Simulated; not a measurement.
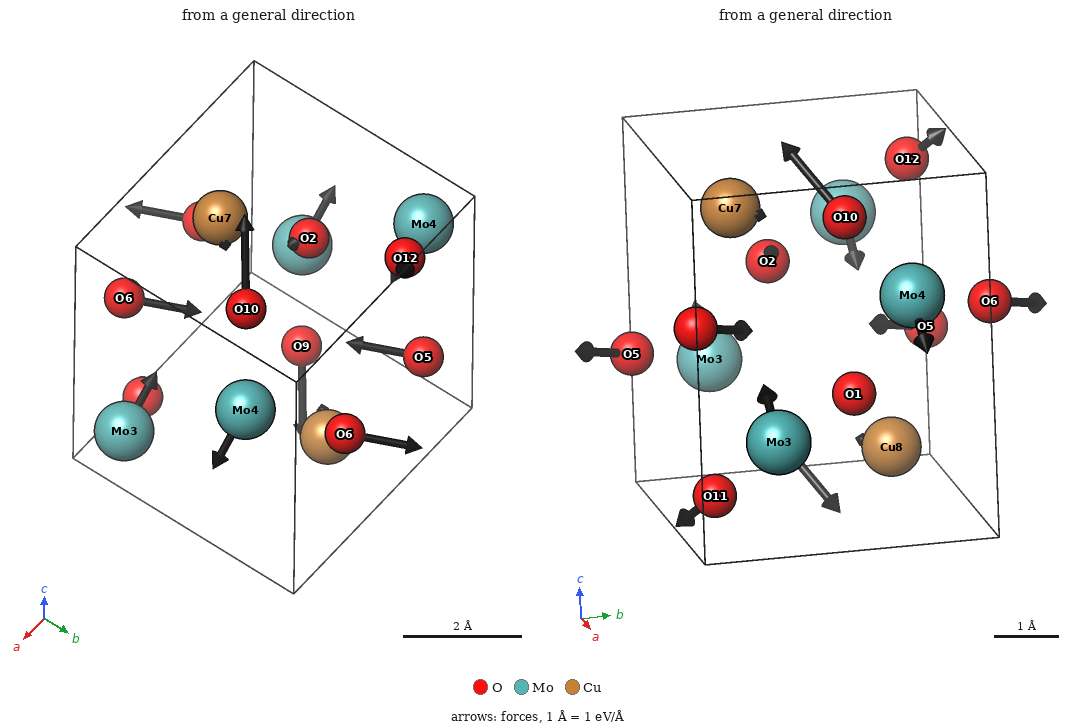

The figure gives a spheres-only picture of the atoms, viewed from two general directions. Lines trace the edges of the simulation cell. The arrows are the computed forces on the atoms.

System: CuMoO4. Theory: DFT, PAW plane waves, PBE+U. Numerical settings: wavefunction cutoff 420 eV, the zone sampled with 4×4×3 points, Fermi-Dirac smearing of 0.1 eV, U_eff = 2.67 eV on Cu d, collinear spins.

Question: Are the forces small enough to call this converged?

Answer: No. The atoms still feel forces of up to about 1.3 eV/Å, far above a usual threshold of 0.01 to 0.03 eV/Å.

Question: Which atom is pushed hardest?

Answer: O9 and O10, about 1.3 eV/Å.

Origin: a structure as deposited in the Crystallography Open Database, scaled to 97.1 % of the listed volume; unrelaxed. It went into a calculation with the program.

Cost: the run behind this (12 atoms in its input) needed 44 s (wall time) on 2 threads (processor not recorded). The program was a development build.
